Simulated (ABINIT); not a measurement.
## Electronic-structure run of Ta (part 2 of 4)

Continued. System: Ta (Im-3m, 1 atom in the cell). Method: Kohn-Sham DFT of a periodic cell, BP86, spin-orbit coupling, JTH PAW PBE v2.0, no spin polarisation (ABINIT 10.8.3); cutoff 517.02 eV, 11×11×11 k-mesh, fermi-dirac of 0.05 eV. The structure derives from an entry of the Crystallography Open Database.

Geometry of the input (Å; fractional positions):
```
-1.6513  1.6513  1.6513
1.6513  -1.6513  1.6513
1.6513  1.6513  -1.6513
Ta 0.0000  0.0000  0.0000
```

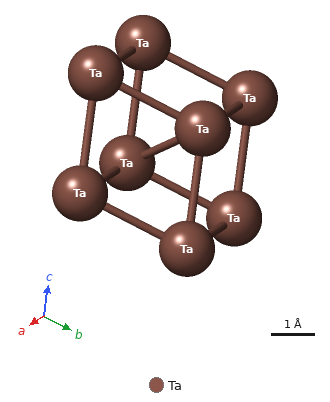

Fig. 1: The structure as given in the input (ball-and-stick view of the cell of the calculation, seen slightly off an axis).

### Log, continued
```
--- !DatasetInfo
iteration_state: {dtset: 2, }
dimensions: {natom: 1, nkpt: 30, mband: 34, nsppol: 1, nspinor: 2, nspden: 1, mpw: 490, }
cutoff_energies: {ecut:  19.0, pawecutdg:  38.0, }
electrons: {nelect:   1.30000000E+01, charge:   0.00000000E+00, occopt:   3.00000000E+00, tsmear:   1.83746611E-03, }
meta: {optdriver: 0, ionmov: 0, optcell: 0, iscf: -2, paral_kgb: 0, }
...

 mkfilename : getden/=0, take file _DEN from output of DATASET   1.

 Real(R)+Recip(G) space primitive vectors, cartesian coordinates (Bohr,Bohr^-1):
 R(1)= -3.1204670  3.1204670  3.1204670  G(1)=  0.0000000  0.1602324  0.1602324
 R(2)=  3.1204670 -3.1204670  3.1204670  G(2)=  0.1602324  0.0000000  0.1602324
 R(3)=  3.1204670  3.1204670 -3.1204670  G(3)=  0.1602324  0.1602324  0.0000000
 Unit cell volume ucvol=  1.2153987E+02 bohr^3
 Angles (23,13,12)=  1.09471221E+02  1.09471221E+02  1.09471221E+02 degrees

 Coarse grid specifications (used for wave-functions):

 getcut: wavevector=  0.0000  0.0000  0.0000  ngfft=  24  24  24
         ecut(hartree)=     19.000   => boxcut(ratio)=   2.26302

 getcut : COMMENT -
  Note that boxcut > 2.2 ; recall that boxcut=Gcut(box)/Gcut(sphere) = 2
  is sufficient for exact treatment of convolution.
  Such a large boxcut is a waste : you could raise ecut
  e.g. ecut=   24.326062 Hartrees makes boxcut=2

 Fine grid specifications (used for densities):

 getcut: wavevector=  0.0000  0.0000  0.0000  ngfft=  30  30  30
         ecut(hartree)=     38.000   => boxcut(ratio)=   2.00025
--------------------------------------------------------------------------------

================================================================================
 Non-SCF case, kpt    1 (  0.00000  0.00000  0.00000), residuals and eigenvalues=
  5.83E-12  4.59E-12  2.51E-12  4.80E-12  3.73E-12  4.86E-12  1.65E-12  4.58E-12
  7.16E-13  1.41E-12  1.59E-12  6.53E-12  2.36E-12  5.84E-12  2.13E-12  9.95E-12
  1.75E-12  3.20E-12  7.29E-12  9.03E-12  3.34E-12  9.53E-12  2.64E-12  6.18E-12
  5.25E-12  4.80E-12  3.79E-10  2.98E-08  1.31E-07  4.84E-08  7.14E-08  2.47E-07
  2.51E-10  3.12E-10
 -2.4326E+00 -2.4326E+00 -1.3819E+00 -1.3819E+00 -1.0852E+00 -1.0852E+00
 -1.0852E+00 -1.0852E+00 -2.5139E-01 -2.5139E-01  5.6743E-02  5.6743E-02
  5.6743E-02  5.6743E-02  7.2258E-02  7.2258E-02  1.8421E-01  1.8421E-01
  1.8421E-01  1.8421E-01  5.9228E-01  5.9228E-01  5.9228E-01  5.9228E-01
  5.9228E-01  5.9228E-01  9.9744E-01  9.9744E-01  9.9744E-01  9.9744E-01
  1.0268E+00  1.0268E+00  1.1143E+00  1.1143E+00
 Non-SCF case, kpt    2 (  0.07143 -0.07143  0.07143), residuals and eigenvalues=
  8.97E-12  4.61E-12  2.76E-12  6.34E-12  1.69E-12  6.40E-12  2.86E-12  4.06E-12
  2.39E-12  3.13E-12  1.40E-12  7.68E-12  1.47E-12  4.59E-12  4.71E-12  8.10E-12
  2.17E-12  7.49E-12  1.46E-12  2.74E-12  8.23E-12  3.76E-12  4.83E-12  1.75E-12
  4.79E-12  1.77E-12  3.26E-12  7.01E-12  2.03E-08  1.95E-08  1.13E-08  1.31E-08
  7.58E-07  1.60E-06
 -2.4322E+00 -2.4322E+00 -1.3832E+00 -1.3832E+00 -1.0884E+00 -1.0884E+00
 -1.0869E+00 -1.0869E+00 -2.3468E-01 -2.3468E-01  5.4598E-02  5.4598E-02
  5.9699E-02  5.9699E-02  7.5057E-02  7.5057E-02  1.5790E-01  1.5790E-01
  1.9333E-01  1.9333E-01  6.2066E-01  6.2066E-01  6.2089E-01  6.2089E-01
  6.2215E-01  6.2215E-01  8.4585E-01  8.4585E-01  1.0208E+00  1.0208E+00
  1.0315E+00  1.0315E+00  1.0940E+00  1.0940E+00
 Non-SCF case, kpt    3 (  0.14286 -0.14286  0.14286), residuals and eigenvalues=
  2.69E-12  4.64E-12  2.82E-12  7.46E-12  3.31E-12  7.74E-12  3.34E-12  6.84E-12
  1.06E-12  4.13E-12  3.16E-12  7.74E-12  3.65E-12  5.28E-12  3.22E-12  6.45E-12
  2.56E-12  6.61E-12  4.99E-12  9.37E-12  7.38E-12  4.68E-12  6.58E-12  6.10E-12
  9.34E-12  5.72E-12  4.52E-12  8.63E-13  6.86E-11  3.77E-09  1.81E-09  1.82E-07
  2.76E-07  4.95E-05
 -2.4311E+00 -2.4311E+00 -1.3866E+00 -1.3866E+00 -1.0966E+00 -1.0966E+00
 -1.0919E+00 -1.0919E+00 -1.8883E-01 -1.8883E-01  5.3459E-02  5.3459E-02
  6.2427E-02  6.2427E-02  8.9562E-02  8.9562E-02  1.0473E-01  1.0473E-01
  2.1501E-01  2.1501E-01  6.8101E-01  6.8101E-01  6.8410E-01  6.8410E-01
  6.9770E-01  6.9770E-01  6.9999E-01  6.9999E-01  9.6130E-01  9.6130E-01
  1.0240E+00  1.0240E+00  1.0941E+00  1.0941E+00
 Non-SCF case, kpt    4 (  0.21429 -0.21429  0.21429), residuals and eigenvalues=
  5.47E-12  8.96E-12  2.82E-12  5.88E-12  1.42E-12  9.90E-12  1.64E-12  8.90E-12
  9.55E-13  3.50E-12  1.41E-12  4.34E-12  1.71E-12  6.60E-12  2.04E-12  7.63E-12
  3.20E-12  3.08E-12  2.10E-12  4.42E-12  4.94E-12  8.32E-12  6.41E-12  8.74E-12
  6.40E-12  1.34E-12  8.32E-12  7.53E-12  4.60E-12  1.24E-11  3.43E-11  1.60E-10
  3.29E-04  9.18E-05
 -2.4295E+00 -2.4295E+00 -1.3910E+00 -1.3910E+00 -1.1062E+00 -1.1062E+00
 -1.0991E+00 -1.0991E+00 -1.2671E-01 -1.2671E-01  3.1106E-02  3.1106E-02
  6.3020E-02  6.3020E-02  7.7871E-02  7.7871E-02  1.3194E-01  1.3194E-01
  2.2667E-01  2.2667E-01  5.8518E-01  5.8518E-01  7.4851E-01  7.4851E-01
  7.6261E-01  7.6261E-01  7.8287E-01  7.8287E-01  8.9916E-01  8.9916E-01
  9.4456E-01  9.4456E-01  1.2186E+00  1.2321E+00
 Non-SCF case, kpt    5 (  0.28571 -0.28571  0.28571), residuals and eigenvalues=
  2.68E-12  3.84E-12  1.46E-12  4.85E-12  2.17E-12  6.46E-12  5.72E-12  9.38E-12
  2.56E-12  9.69E-12  4.36E-12  7.84E-12  3.25E-12  6.62E-12  2.42E-12  8.39E-12
  5.94E-13  1.63E-12  6.66E-12  7.39E-12  4.54E-12  9.97E-13  2.29E-12  4.76E-12
  2.12E-12  1.92E-12  2.41E-11  2.58E-10  1.25E-06  8.27E-07  8.04E-07  2.08E-06
  1.88E-05  3.12E-05
 -2.4279E+00 -2.4279E+00 -1.3954E+00 -1.3954E+00 -1.1141E+00 -1.1141E+00
 -1.1072E+00 -1.1072E+00 -7.4023E-02 -7.4023E-02 -2.4446E-02 -2.4446E-02
  8.9984E-02  8.9984E-02  1.0828E-01  1.0828E-01  1.7833E-01  1.7833E-01
  2.1561E-01  2.1561E-01  5.9374E-01  5.9374E-01  6.7171E-01  6.7171E-01
  7.1527E-01  7.1527E-01  8.0537E-01  8.0537E-01  1.0025E+00  1.0025E+00
  1.0228E+00  1.0228E+00  1.0609E+00  1.0609E+00
 Non-SCF case, kpt    6 (  0.35714 -0.35714  0.35714), residuals and eigenvalues=
  2.21E-12  2.87E-12  7.99E-12  9.05E-12  1.32E-12  8.31E-12  1.97E-12  2.92E-12
  1.36E-12  6.70E-12  8.57E-13  4.35E-12  2.57E-12  2.37E-12  1.06E-12  2.49E-12
  2.07E-12  5.95E-12  7.50E-13  4.29E-12  7.47E-13  2.25E-12  1.06E-12  2.04E-12
  4.66E-12  9.19E-12  4.77E-11  1.71E-10  2.15E-10  2.72E-10  1.32E-06  5.41E-06
  1.13E-04  7.67E-04
 -2.4265E+00 -2.4265E+00 -1.3989E+00 -1.3989E+00 -1.1189E+00 -1.1189E+00
 -1.1146E+00 -1.1146E+00 -6.6957E-02 -6.6957E-02 -6.6457E-02 -6.6457E-02
  1.3733E-01  1.3733E-01  1.6032E-01  1.6032E-01  2.2854E-01  2.2854E-01
  2.4003E-01  2.4003E-01  5.4184E-01  5.4184E-01  5.8725E-01  5.8725E-01
  6.6429E-01  6.6429E-01  8.4793E-01  8.4793E-01  9.0336E-01  9.0336E-01
  1.0418E+00  1.0418E+00  1.1566E+00  1.1604E+00
 Non-SCF case, kpt    7 (  0.42857 -0.42857  0.42857), residuals and eigenvalues=
  2.38E-12  4.69E-12  4.07E-12  7.78E-12  5.47E-12  3.56E-12  1.58E-12  9.42E-12
  3.77E-12  9.14E-12  2.79E-12  7.24E-12  3.74E-12  9.48E-12  2.24E-12  4.46E-12
  2.04E-12  2.87E-12  5.19E-12  5.28E-12  1.74E-12  4.30E-12  1.29E-12  3.54E-12
  1.41E-12  4.86E-12  2.88E-12  6.59E-12  7.85E-12  6.70E-13  1.30E-11  1.33E-10
  5.52E-05  4.13E-04
 -2.4256E+00 -2.4256E+00 -1.4011E+00 -1.4011E+00 -1.1211E+00 -1.1211E+00
 -1.1197E+00 -1.1197E+00 -9.3260E-02 -9.3260E-02 -8.9796E-02 -8.9796E-02
  2.0624E-01  2.0624E-01  2.3093E-01  2.3093E-01  2.7112E-01  2.7112E-01
  3.0876E-01  3.0876E-01  4.2436E-01  4.2436E-01  4.6373E-01  4.6373E-01
  6.6192E-01  6.6192E-01  8.5977E-01  8.5977E-01  8.7623E-01  8.7623E-01
  9.7146E-01  9.7146E-01  1.2893E+00  1.2911E+00
 Non-SCF case, kpt    8 (  0.50000 -0.50000  0.50000), residuals and eigenvalues=
  8.00E-12  1.92E-12  5.28E-12  2.39E-12  5.56E-12  8.37E-12  7.89E-12  5.65E-12
  1.07E-12  3.16E-12  9.76E-12  5.19E-12  8.70E-12  4.07E-12  5.15E-12  2.76E-12
  1.57E-12  2.25E-12  4.98E-12  7.38E-12  4.27E-12  7.26E-12  4.90E-12  1.08E-12
  3.07E-12  1.48E-12  1.29E-12  8.65E-12  7.76E-12  2.39E-11  9.07E-11  1.07E-10
  2.75E-04  1.58E-03
 -2.4253E+00 -2.4253E+00 -1.4018E+00 -1.4018E+00 -1.1216E+00 -1.1216E+00
 -1.1216E+00 -1.1216E+00 -1.0214E-01 -1.0214E-01 -1.0214E-01 -1.0214E-01
  2.7861E-01  2.7861E-01  2.7861E-01  2.7861E-01  3.0134E-01  3.0134E-01
  3.0830E-01  3.0830E-01  3.8469E-01  3.8469E-01  3.8469E-01  3.8469E-01
  6.1062E-01  6.1062E-01  8.8641E-01  8.8641E-01  8.8641E-01  8.8641E-01
  9.4425E-01  9.4425E-01  1.3397E+00  1.3444E+00
 Non-SCF case, kpt    9 (  0.40000 -0.40000  0.50000), residuals and eigenvalues=
  2.29E-12  4.53E-12  1.19E-12  3.21E-12  4.52E-12  6.33E-12  6.81E-12  9.25E-12
  1.90E-12  8.96E-12  2.03E-12  4.31E-12  3.30E-12  5.87E-12  2.95E-12  4.61E-12
  9.48E-13  1.49E-12  3.12E-12  6.31E-12  4.12E-12  6.50E-12  3.53E-12  9.92E-12
  4.52E-13  3.44E-12  5.08E-12  2.59E-12  5.84E-12  1.17E-12  2.11E-11  1.84E-10
  8.50E-05  1.56E-03
 -2.4256E+00 -2.4256E+00 -1.4011E+00 -1.4011E+00 -1.1219E+00 -1.1219E+00
 -1.1190E+00 -1.1190E+00 -9.2923E-02 -9.2923E-02 -9.0190E-02 -9.0190E-02
  1.9640E-01  1.9640E-01  2.2125E-01  2.2125E-01  2.8981E-01  2.8981E-01
  3.4737E-01  3.4737E-01  3.9977E-01  3.9977E-01  4.4153E-01  4.4153E-01
  6.7281E-01  6.7281E-01  8.6055E-01  8.6055E-01  8.7097E-01  8.7097E-01
  9.7120E-01  9.7120E-01  1.2671E+00  1.2680E+00
 Non-SCF case, kpt   10 (  0.30000 -0.30000  0.50000), residuals and eigenvalues=
  2.48E-12  4.03E-12  2.26E-12  3.30E-12  1.64E-12  9.18E-12  2.57E-12  2.56E-12
  2.20E-12  9.64E-12  4.08E-12  7.94E-12  9.54E-13  3.97E-12  1.25E-12  7.64E-12
  3.06E-12  9.61E-12  8.94E-13  4.78E-12  1.77E-12  5.23E-12  9.13E-13  1.61E-12
  2.34E-12  7.44E-12  3.38E-12  1.14E-12  4.23E-12  1.44E-11  1.09E-08  2.48E-08
  2.03E-06  4.20E-06
 -2.4263E+00 -2.4263E+00 -1.3994E+00 -1.3994E+00 -1.1226E+00 -1.1226E+00
 -1.1122E+00 -1.1122E+00 -7.3725E-02 -7.3725E-02 -5.5824E-02 -5.5824E-02
  1.0871E-01  1.0871E-01  1.3055E-01  1.3055E-01  2.9723E-01  2.9723E-01
  3.4429E-01  3.4429E-01  4.2423E-01  4.2423E-01  5.2056E-01  5.2056E-01
  7.4076E-01  7.4076E-01  8.1767E-01  8.1767E-01  8.8662E-01  8.8662E-01
  1.0367E+00  1.0367E+00  1.1437E+00  1.1437E+00
 Non-SCF case, kpt   11 (  0.20000 -0.20000  0.50000), residuals and eigenvalues=
  3.11E-12  8.43E-12  1.23E-12  7.02E-12  3.26E-12  5.54E-12  1.43E-12  2.37E-12
  3.88E-12  8.17E-12  1.02E-12  8.13E-12  1.65E-12  2.48E-12  1.05E-12  1.96E-12
  1.20E-12  5.79E-12  1.69E-12  3.86E-12  6.33E-13  2.79E-12  2.96E-12  2.91E-12
  1.76E-12  5.99E-12  5.97E-12  7.92E-12  3.95E-10  4.97E-09  4.84E-09  5.07E-08
  2.58E-09  2.41E-08
 -2.4273E+00 -2.4273E+00 -1.3973E+00 -1.3973E+00 -1.1232E+00 -1.1232E+00
 -1.1034E+00 -1.1034E+00 -7.8304E-02 -7.8304E-02 -3.1977E-03 -3.1977E-03
  4.1947E-02  4.1947E-02  1.0131E-01  1.0131E-01  3.0431E-01  3.0431E-01
  3.1470E-01  3.1470E-01  4.4457E-01  4.4457E-01  5.8662E-01  5.8662E-01
  6.5229E-01  6.5229E-01  8.0580E-01  8.0580E-01  1.0311E+00  1.0311E+00
  1.0589E+00  1.0589E+00  1.0704E+00  1.0704E+00
 Non-SCF case, kpt   12 (  0.10000 -0.10000  0.50000), residuals and eigenvalues=
  1.45E-12  3.33E-12  1.46E-12  4.23E-12  1.30E-12  3.21E-12  2.22E-12  7.02E-12
  2.42E-12  5.74E-12  1.16E-12  4.62E-12  1.06E-12  5.84E-12  8.42E-13  8.86E-12
  2.35E-12  4.74E-12  2.79E-12  4.06E-12  2.85E-12  9.35E-12  3.80E-12  5.40E-12
  1.69E-12  5.85E-12  1.42E-11  5.60E-11  8.09E-08  5.40E-07  9.39E-08  2.51E-07
  7.24E-06  9.70E-05
 -2.4281E+00 -2.4281E+00 -1.3957E+00 -1.3957E+00 -1.1235E+00 -1.1235E+00
 -1.0959E+00 -1.0959E+00 -1.0869E-01 -1.0869E-01 -4.5423E-03 -4.5423E-03
  5.9370E-02  5.9370E-02  1.4462E-01  1.4462E-01  2.5422E-01  2.5422E-01
  3.1825E-01  3.1825E-01  4.5968E-01  4.5968E-01  5.3628E-01  5.3628E-01
  6.3760E-01  6.3760E-01  8.3595E-01  8.3595E-01  1.0186E+00  1.0186E+00
  1.0321E+00  1.0321E+00  1.1396E+00  1.1397E+00
 Non-SCF case, kpt   13 (  0.00000  0.00000  0.50000), residuals and eigenvalues=
  4.15E-12  3.94E-12  1.79E-12  6.12E-12  1.09E-12  8.81E-12  1.69E-12  6.91E-12
  1.89E-12  7.47E-12  4.01E-12  2.79E-12  1.35E-12  4.69E-12  3.46E-12  7.46E-12
  1.41E-12  1.56E-12  1.55E-12  4.84E-12  2.84E-12  7.75E-12  4.87E-12  5.12E-12
  6.79E-12  4.62E-12  6.62E-10  4.16E-09  3.13E-07  1.30E-06  5.17E-07  7.45E-06
  9.49E-05  2.24E-03
 -2.4284E+00 -2.4284E+00 -1.3951E+00 -1.3951E+00 -1.1236E+00 -1.1236E+00
 -1.0930E+00 -1.0930E+00 -1.2301E-01 -1.2301E-01 -2.0681E-02 -2.0681E-02
  9.9798E-02  9.9798E-02  1.7754E-01  1.7754E-01  2.1545E-01  2.1545E-01
  3.2195E-01  3.2195E-01  4.6654E-01  4.6654E-01  4.7931E-01  4.7931E-01
  6.5639E-01  6.5639E-01  8.6507E-01  8.6507E-01  9.9899E-01  9.9899E-01
  1.0206E+00  1.0206E+00  1.1290E+00  1.1445E+00
 Non-SCF case, kpt   14 (  0.00000  0.00000  0.40000), residuals and eigenvalues=
  7.47E-12  9.19E-12  4.03E-12  6.00E-12  6.91E-12  9.88E-12  1.69E-12  4.86E-12
  3.80E-12  5.81E-12  8.58E-13  1.52E-12  3.09E-12  9.06E-12  1.89E-12  2.23E-12
  2.00E-12  6.36E-12  1.79E-12  2.96E-12  2.60E-12  8.47E-12  1.85E-12  5.13E-12
  4.78E-12  6.31E-12  2.84E-12  5.33E-12  4.96E-12  6.97E-11  1.21E-10  5.78E-10
  1.86E-10  1.87E-09
 -2.4288E+00 -2.4288E+00 -1.3938E+00 -1.3938E+00 -1.1203E+00 -1.1203E+00
 -1.0923E+00 -1.0923E+00 -1.2452E-01 -1.2452E-01 -1.4411E-02 -1.4411E-02
  6.5373E-02  6.5373E-02  1.7949E-01  1.7949E-01  2.0925E-01  2.0925E-01
  2.7833E-01  2.7833E-01  4.9778E-01  4.9778E-01  5.1389E-01  5.1389E-01
  7.1773E-01  7.1773E-01  9.0139E-01  9.0139E-01  9.2985E-01  9.2985E-01
  9.8678E-01  9.8678E-01  9.9713E-01  9.9713E-01
 Non-SCF case, kpt   15 (  0.00000  0.00000  0.30000), residuals and eigenvalues=
```

The BP86 band structure with spin-orbit coupling behind this took 54 s on one thread of Arm Neoverse V2. Command: `abinit run.abi > log 2>&1`. The host was shared, so the time is rough.
